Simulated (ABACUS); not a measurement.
Run report: BN, band-structure run

- system: BN (2 atoms in the cell)
- method: Kohn-Sham DFT of a periodic cell, BLYP, SSSP 1.3 efficiency PBE, no spin polarisation (ABACUS 3.10.1)

The structure derives from a Materials Project entry. It belongs to a series of runs on one base structure; here: bands on the converged density.

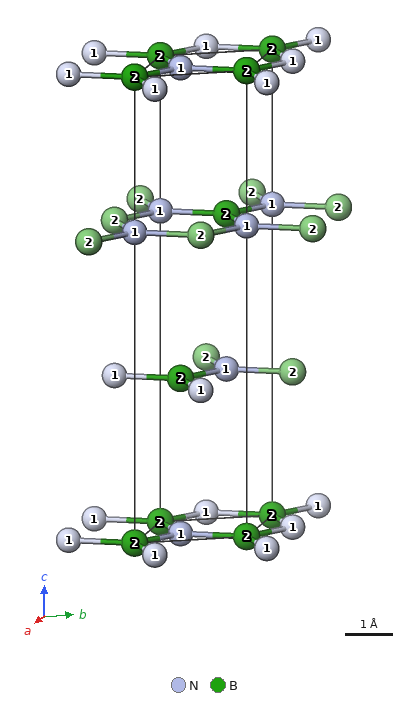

**Figure 1.** The input geometry (ball-and-stick view of the cell 3 times as large as that of the calculation, set on its symmetry axes, seen slightly off an axis; neighbours outside the cell are drawn fainter; atoms are numbered from 1 in the order of the input).

### The input
```
INPUT_PARAMETERS
suffix              BN
calculation         nscf
basis_type          pw
pseudo_dir          ./
symmetry            -1
dft_functional      GGA_X_B88+GGA_C_LYP
ecutwfc             55.0
pseudo_rcut         10
nspin               1
nbands              14
ks_solver           dav
smearing_method     fd
smearing_sigma      0.00367493
scf_thr             1e-08
scf_nmax            100
mixing_type         broyden
mixing_beta         0.7
ecutrho             440.0
init_chg            file
pw_diag_thr         1e-07
out_band            1
kpar                4
```

### File STRU
```
ATOMIC_SPECIES
N 14.0070 N.pbe-n-radius_5.UPF
B 10.8100 b_pbe_v1.4.uspp.F.UPF

LATTICE_CONSTANT
6.9339716281

LATTICE_VECTORS
0.3409701749 0.1968592223 0.9192310844
-0.3409701749 0.1968592223 0.9192310844
0.0000000000 -0.3937184445 0.9192310844

ATOMIC_POSITIONS
Cartesian

N
0.0
1
0.0000000000 0.0000000000 1.8400382823 1 1 1

B
0.0
1
0.0000000000 0.0000000000 0.0009067295 1 1 1
```

### File KPT
```
K_POINTS
13
Line
0.00000000 0.00000000 0.00000000 10 // G
0.50000000 0.00000000 0.00000000 10 // L
0.50000000 0.19724198 -0.19724198 1 // B1
0.80275802 0.50000000 0.19724198 10 // B
0.50000000 0.50000000 0.50000000 10 // Z
0.00000000 0.00000000 0.00000000 10 // G
0.34862099 0.00000000 -0.34862099 1 // X
0.65137901 0.34862099 0.00000000 10 // Q
0.50000000 0.50000000 0.00000000 10 // F
0.65137901 0.65137901 0.19724198 10 // P1
0.50000000 0.50000000 0.50000000 1 // Z
0.50000000 0.00000000 0.00000000 10 // L
0.80275802 0.34862099 0.34862099 1 // P
```

Hardware: 4 threads of Intel Xeon (Emerald Rapids), 16 GiB of memory available, shared host.

Command:
```bash
OMP_NUM_THREADS=1 mpirun -np 4 abacus > log
```

### The program's output
```
ABACUS v3.10.1

               Atomic-orbital Based Ab-initio Computation at UStc

 ------------------------------------------------------------------------------------

 READING GENERAL INFORMATION
                           global_out_dir = OUT.BN/
                           global_in_card = INPUT
                               pseudo_dir = ./
                              orbital_dir =
                                    DSIZE = 4
                                    GSIZE = 1

 READING UNITCELL INFORMATION
                                    ntype = 2
                  lattice constant (Bohr) = 6.93397
              lattice constant (Angstrom) = 3.6693

 READING ATOM TYPE 1
                               atom label = N
                      L=0, number of zeta = 1
                      L=1, number of zeta = 1
                      L=2, number of zeta = 1
             number of atom for this type = 1

 READING ATOM TYPE 2
                               atom label = B
                      L=0, number of zeta = 1
                      L=1, number of zeta = 1
                      L=2, number of zeta = 1
             number of atom for this type = 1

                        TOTAL ATOM NUMBER = 2
CARTESIAN COORDINATES ( UNIT =       6.933971628100 Bohr ).
    atom                   x                   y                   z     mag                  vx                  vy                  vz
tauc_N1            0.0000000000        0.0000000000        1.8400382823  0.0000        0.0000000000        0.0000000000        0.0000000000
tauc_B1            0.0000000000        0.0000000000        0.0009067295  0.0000        0.0000000000        0.0000000000        0.0000000000

                          Volume (Bohr^3) = 123.422
                             Volume (A^3) = 18.2893

 Lattice vectors: (Cartesian coordinate: in unit of a_0)
             +0.34097           +0.196859           +0.919231
             -0.34097           +0.196859           +0.919231
                   +0           -0.393718           +0.919231
 Reciprocal vectors: (Cartesian coordinate: in unit of 2 pi/a_0)
              +1.4664           +0.846629           +0.362622
              -1.4664           +0.846629           +0.362622
                   +0            -1.69326           +0.362622
 The esolver type has been set to : ksdft_pw

                PAO radial cut off (Bohr) = 10

 Read in pseudopotential file is N.pbe-n-radius_5.UPF
                     pseudopotential type = USPP
          exchange-correlation functional = PBE
                 nonlocal core correction = 1
                        valence electrons = 5
                                     lmax = 2
                           number of zeta = 2
                     number of projectors = 4
                           L of projector = 0
                           L of projector = 0
                           L of projector = 1
                           L of projector = 1
 XC functional updated to : GGA_X_B88+GGA_C_LYP
          exchange-correlation functional = GGA_X_B88+GGA_C_LYP
                PAO radial cut off (Bohr) = 10

 Read in pseudopotential file is b_pbe_v1.4.uspp.F.UPF
                     pseudopotential type = US
          exchange-correlation functional = PBE
                 nonlocal core correction = 1
                        valence electrons = 3
                                     lmax = 1
                           number of zeta = 2
                     number of projectors = 4
                           L of projector = 0
                           L of projector = 0
                           L of projector = 1
                           L of projector = 1
 XC functional updated to : GGA_X_B88+GGA_C_LYP
          exchange-correlation functional = GGA_X_B88+GGA_C_LYP
     initial pseudo atomic orbital number = 8

 SETUP THE ELECTRONS NUMBER
             electron number of element N = 5
       total electron number of element N = 5
             electron number of element B = 3
       total electron number of element B = 3
            AUTOSET number of electrons:  = 8
                           occupied bands = 4
                                   NBANDS = 14
                                   NLOCAL = 18

 SETUP THE PLANE WAVE BASIS
 energy cutoff for charge/potential (unit:Ry) = 220
            fft grid for charge/potential = [ 36, 36, 36 ]
                        fft grid division = [ 1, 1, 1 ]
        big fft grid for charge/potential = [ 48, 48, 48 ]
                                     nbxx = 110592
                                     nrxx = 46656

 SETUP PLANE WAVES FOR CHARGE/POTENTIAL
                    number of plane waves = 6835
                         number of sticks = 541

 PARALLEL PW FOR CHARGE/POTENTIAL
     PROC   COLUMNS(POT)             PW
        1            541           6835
 --------------- sum -------------------
        1            541           6835
                            number of |g| = 728
                                  max |g| = 267.826
                                  min |g| = 0

 energy cutoff for dense charge/potential (unit:Ry) = 440
      fft grid for dense charge/potential = [ 48, 48, 48 ]
                                     nrxx = 110592

 SETUP PLANE WAVES FOR dense CHARGE/POTENTIAL
                    number of plane waves = 19249
                         number of sticks = 1085

 PARALLEL PW FOR dense CHARGE/POTENTIAL
     PROC   COLUMNS(POT)             PW
        1           1085          19249
 --------------- sum -------------------
        1           1085          19249
                            number of |g| = 2494
                                  max |g| = 535.653
                                  min |g| = 0

----------- Double Check Mixing Parameters Begin ------------
mixing_type: broyden
mixing_beta: 0.7
mixing_gg0: 1
mixing_gg0_min: 0.1
mixing_ndim: 8
----------- Double Check Mixing Parameters End ------------

 SETUP K-POINTS
                                    nspin = 1
                                   nkstot = 94
K-POINTS DIRECT COORDINATES
 KPOINTS    DIRECT_X    DIRECT_Y    DIRECT_Z  WEIGHT
       1  0.00000000  0.00000000  0.00000000  1.0000
       2  0.05000000  0.00000000  0.00000000  1.0000
       3  0.10000000  0.00000000  0.00000000  1.0000
       4  0.15000000  0.00000000  0.00000000  1.0000
       5  0.20000000  0.00000000  0.00000000  1.0000
       6  0.25000000  0.00000000  0.00000000  1.0000
       7  0.30000000  0.00000000  0.00000000  1.0000
       8  0.35000000  0.00000000  0.00000000  1.0000
       9  0.40000000  0.00000000  0.00000000  1.0000
      10  0.45000000  0.00000000  0.00000000  1.0000
      11  0.50000000  0.00000000  0.00000000  1.0000
      12  0.50000000  0.01972420 -0.01972420  1.0000
      13  0.50000000  0.03944840 -0.03944840  1.0000
      14  0.50000000  0.05917259 -0.05917259  1.0000
      15  0.50000000  0.07889679 -0.07889679  1.0000
      16  0.50000000  0.09862099 -0.09862099  1.0000
      17  0.50000000  0.11834519 -0.11834519  1.0000
      18  0.50000000  0.13806939 -0.13806939  1.0000
      19  0.50000000  0.15779358 -0.15779358  1.0000
      20  0.50000000  0.17751778 -0.17751778  1.0000
      21  0.50000000  0.19724198 -0.19724198  1.0000
      22  0.80275802  0.50000000  0.19724198  1.0000
      23  0.77248222  0.50000000  0.22751778  1.0000
      24  0.74220642  0.50000000  0.25779358  1.0000
      25  0.71193061  0.50000000  0.28806939  1.0000
      26  0.68165481  0.50000000  0.31834519  1.0000
      27  0.65137901  0.50000000  0.34862099  1.0000
      28  0.62110321  0.50000000  0.37889679  1.0000
      29  0.59082741  0.50000000  0.40917259  1.0000
      30  0.56055160  0.50000000  0.43944840  1.0000
[... 64 further k points ...]

           k-point number in this process = 24
       minimum distributed K point number = 23

[... K-POINTS CARTESIAN COORDINATES: 24 rows ...]

[... K-POINTS DIRECT COORDINATES: 24 rows ...]

 SETUP PLANE WAVES FOR WAVE FUNCTIONS
     energy cutoff for wavefunc (unit:Ry) = 55
              fft grid for wave functions = [ 36, 36, 36 ]
                    number of plane waves = 1241
                         number of sticks = 175

 PARALLEL PW FOR WAVE FUNCTIONS
     PROC   COLUMNS(POT)             PW
        1            175           1241
 --------------- sum -------------------
        1            175           1241

 SETUP NONLOCAL PSEUDOPOTENTIALS IN PLANE WAVE BASIS
 N non-local projectors:
 projector 1 L=0
 projector 2 L=0
 projector 3 L=1
 projector 4 L=1
 B non-local projectors:
 projector 1 L=0
 projector 2 L=0
 projector 3 L=1
 projector 4 L=1
      TOTAL NUMBER OF NONLOCAL PROJECTORS = 16

 Init Non-Local PseudoPotential table :
 Init Non-Local-Pseudopotential done.

                                     npwx = 862

 Make real space PAO into reciprocal space.
       max mesh points in Pseudopotential = 901
     dq(describe PAO in reciprocal space) = 0.01
                                    max q = 894

 number of pseudo atomic orbitals for N is 2
WARNING: norm of atomic wavefunction # 2 of atomic type N is 0.999999, renormalized

 number of pseudo atomic orbitals for B is 2
WARNING: norm of atomic wavefunction # 1 of atomic type B is 0.999999, renormalized
WARNING: norm of atomic wavefunction # 2 of atomic type B is 0.999862, renormalized

 -------------------------------------------
 NONSELF-CONSISTENT
 -------------------------------------------
                                 init_chg = file
 try to read charge from file
 Read in the charge density: OUT.BN//BN-CHARGE-DENSITY.restart

 PW ALGORITHM --------------- ION=   1  ELEC=   1--------------------------------
 k(1/94) Iter steps (avg)=15 threshold=1e-07
 k(2/94) Iter steps (avg)=19 threshold=1e-07
 k(3/94) Iter steps (avg)=16 threshold=1e-07
 k(4/94) Iter steps (avg)=15 threshold=1e-07
 k(5/94) Iter steps (avg)=15 threshold=1e-07
 k(6/94) Iter steps (avg)=14 threshold=1e-07
 k(7/94) Iter steps (avg)=12 threshold=1e-07
 k(8/94) Iter steps (avg)=13 threshold=1e-07
 k(9/94) Iter steps (avg)=13 threshold=1e-07
 k(10/94) Iter steps (avg)=13 threshold=1e-07
 k(11/94) Iter steps (avg)=12 threshold=1e-07
 k(12/94) Iter steps (avg)=14 threshold=1e-07
 k(13/94) Iter steps (avg)=13 threshold=1e-07
 k(14/94) Iter steps (avg)=14 threshold=1e-07
 k(15/94) Iter steps (avg)=16 threshold=1e-07
 k(16/94) Iter steps (avg)=17 threshold=1e-07
 k(17/94) Iter steps (avg)=20 threshold=1e-07
 k(18/94) Iter steps (avg)=16 threshold=1e-07
 k(19/94) Iter steps (avg)=14 threshold=1e-07
 k(20/94) Iter steps (avg)=14 threshold=1e-07
 k(21/94) Iter steps (avg)=14 threshold=1e-07
 k(22/94) Iter steps (avg)=13 threshold=1e-07
 k(23/94) Iter steps (avg)=14 threshold=1e-07
 k(24/94) Iter steps (avg)=13 threshold=1e-07
[... levels at 24 k points of this process ...]

 Density error is 0.00000000000
                          Error Threshold = 1.00000000000e-07
----------------------------------------------------------
     Energy           Rydberg                 eV
----------------------------------------------------------
 E_KohnSham     -26.6109251209       -362.0602106963
 E_KS(sigma->0) -26.6109251209       -362.0602106963
 E_Harris       -26.6109251209       -362.0602106963
 E_band         -1.1988313636        -16.3109374862
 E_one_elec     -8.6531357212        -117.7319513752
 E_Hartree      8.5406316040         116.2012543338
 E_xc           -8.4776561257        -115.3444289940
 E_Ewald        -18.0207648781       -245.1850846609
 E_entropy(-TS) -0.0000000000        -0.0000000000
 E_descf        0.0000000000         0.0000000000
 E_exx          0.0000000000         0.0000000000
 E_Fermi        0.4970561811         6.7627962894
----------------------------------------------------------

 charge density convergence is achieved
 final etot is -362.06021070 eV
 EFERMI = 6.7627962894 eV

 STATE ENERGY(eV) AND OCCUPATIONS    NSPIN == 1
 1/24 kpoint (Cartesian) = 0.0000 0.0000 0.0000 (855 pws)
       1       -12.7768      0.0212766
       2       0.796152      0.0212766
       3        3.56124      0.0212766
       4        3.56124      0.0212766
       5        10.1440    9.09376e-32
       6        16.7024    9.86071e-89
       7        16.7024    9.86070e-89
       8        18.0658        0.00000
       9        19.7903        0.00000
      10        31.1243        0.00000
      11        32.8429        0.00000
      12        33.9807        0.00000
      13        33.9807        0.00000
      14        36.7767        0.00000

 2/24 kpoint (Cartesian) = 0.073320 0.042331 0.018131 (859 pws)
       1       -12.7276      0.0212766
       2       0.849697      0.0212766
       3        3.35523      0.0212766
       4        3.46752      0.0212766
       5        10.2476    1.14586e-32
       6        16.6799    1.54408e-88
       7        16.9164        0.00000
       8        17.8944        0.00000
       9        19.9438        0.00000
      10        31.2475        0.00000
      11        32.0898        0.00000
      12        33.2649        0.00000
      13        33.9161        0.00000
      14        37.3562        0.00000

 3/24 kpoint (Cartesian) = 0.14664 0.084663 0.036262 (856 pws)
       1       -12.5809      0.0212766
       2        1.00931      0.0212766
       3        2.78116      0.0212766
       4        3.20803      0.0212766
       5        10.5408    3.25751e-35
       6        16.6215    4.97349e-88
       7        17.4035        0.00000
       8        17.5345        0.00000
       9        20.3695        0.00000
      10        30.4383        0.00000
      11        31.6528        0.00000
      12        32.0435        0.00000
      13        34.0410        0.00000
      14        38.0772        0.00000

 4/24 kpoint (Cartesian) = 0.21996 0.12699 0.054393 (853 pws)
       1       -12.3397      0.0212766
       2        1.27013      0.0212766
       3        1.94055      0.0212766
       4        2.83531      0.0212766
       5        10.9876    4.28423e-39
       6        16.5077    4.84201e-87
       7        16.6910    1.23777e-88
       8        18.4954        0.00000
       9        20.9817        0.00000
      10        28.7730        0.00000
      11        30.8518        0.00000
      12        32.0861        0.00000
      13        34.2196        0.00000
      14        38.4236        0.00000

 5/24 kpoint (Cartesian) = 0.29328 0.16933 0.072524 (852 pws)
       1       -12.0099      0.0212766
       2       0.921731      0.0212766
       3        1.64448      0.0212766
       4        2.40947      0.0212766
       5        11.5511    5.46205e-44
       6        15.6878    6.40485e-80
       7        16.5085    4.76325e-87
       8        19.7225        0.00000
       9        21.6694        0.00000
      10        27.2775        0.00000
      11        29.7861        0.00000
      12        32.2266        0.00000
      13        34.4108        0.00000
      14        38.0996        0.00000

 6/24 kpoint (Cartesian) = 0.36660 0.21166 0.090655 (848 pws)
       1       -11.6014      0.0212766
       2      -0.156659      0.0212766
       3        1.98224      0.0212766
       4        2.09444      0.0212766
       5        12.1722    2.19910e-49
       6        14.6786    3.73269e-71
       7        16.4707    1.01443e-86
       8        21.1360        0.00000
       9        22.2783        0.00000
      10        26.0770        0.00000
      11        28.8716        0.00000
      12        31.6613        0.00000
      13        34.6933        0.00000
      14        37.5126        0.00000

[... levels at 18 further k points ...]

 --------------------------------------------
 !FINAL_ETOT_IS -362.0602106962559 eV
 --------------------------------------------

 Output bands in file: OUT.BN/BANDS_1.dat
```

### Standard output
```
ABACUS v3.10.1

               Atomic-orbital Based Ab-initio Computation at UStc

 dft_functional readin is: GGA_X_B88+GGA_C_LYP
 dft_functional in pseudopot file is: PBE
 Please make sure this is what you need
 dft_functional readin is: GGA_X_B88+GGA_C_LYP
 dft_functional in pseudopot file is: PBE
 Please make sure this is what you need
 UNIFORM GRID DIM        : 36 * 36 * 36
 UNIFORM GRID DIM(BIG)   : 48 * 48 * 48
 UNIFORM GRID DIM(DENSE) : 48 * 48 * 48
func,idGGA_X_B88 106
func,idGGA_C_LYP 131
 ---------------------------------------------------------
 ---------------------------------------------------------
 SPIN    KPOINTS         PROCESSORS  THREADS
 1       94              4           4
 ---------------------------------------------------------
 Use plane wave basis
 ---------------------------------------------------------
 ELEMENT NATOM       XC
 N       1
 B       1
 ---------------------------------------------------------
 Initial plane wave basis and FFT box
 ---------------------------------------------------------
 -------------------------------------------
 NONSELF-CONSISTENT :
 -------------------------------------------
 START CHARGE      : file
 ITER       ETOT/eV          EDIFF/eV         DRHO     TIME/s
 DA1     -3.62060211e+02   0.00000000e+00   0.0000e+00   2.66
```

### Key numbers

```tsv
quantity	value
outcome	converged
space group (tolerance 0.01 Å)	R3m (160)
electrons treated	8
Fermi energy of the self-consistent step	6.762 eV
gap on the band path	4.30 eV
wall time	3.4 s (CPU time 13 s)
peak memory	0.36 GiB
```
